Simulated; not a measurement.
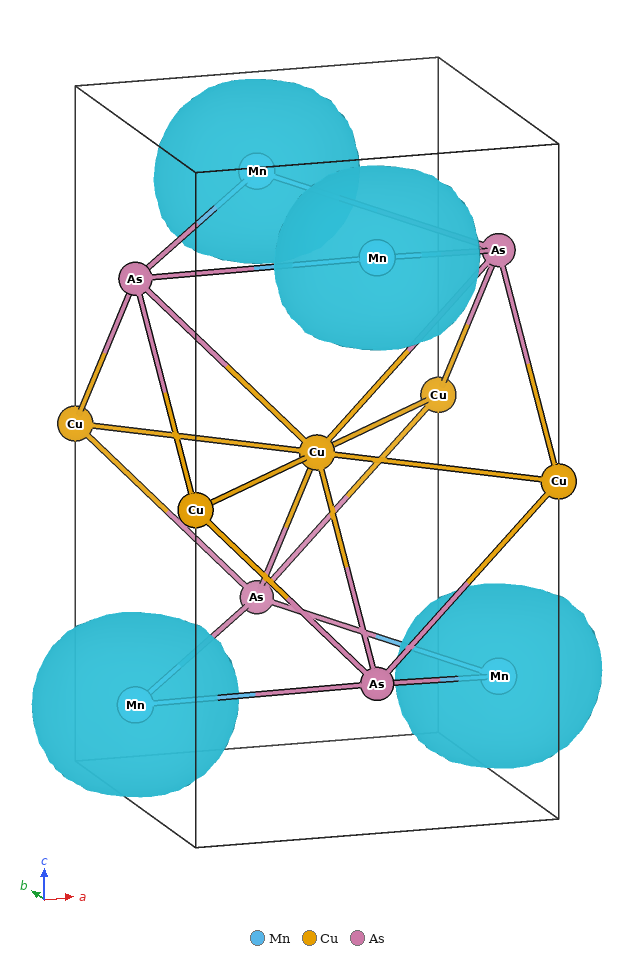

Figure. MnCuAs. Isosurface of the magnetisation density (up minus down) at −0.15 e/Å³ (cyan), seen slightly off an axis. Sticks mark near contacts.

Space group P4/nmm; a structure from a database of computed crystals, not necessarily the ambient phase; changed on purpose from its base cell (volume × 0.97, shape and atoms relaxed); computed pressure about 3 GPa in this cell; the SCF solution may not be the lowest one; the program warned that another magnetic order may lie lower; spin-polarised.

Computed with DFT PBEsol, scalar-relativistic, plane waves, PAW.

In a PAW calculation such maps are meaningful between the atoms, not at the nuclei.

### Where is the spin, and how is it ordered?

The largest spin moments sit on Mn: −2.5 μB (×2) in one cell of 6 atoms: parallel moments (a ferromagnetic arrangement) in this solution. The cell of the calculation (6 atoms) carries 5.2 μB of net spin moment.

A run of the PBEsol fixed-volume relaxation behind this (6 atoms in its input) needed 2.7 min of wall time on 2 threads of Arm Neoverse V1, with a peak memory of 0.86 GiB. The host was shared, and the program was a development build.
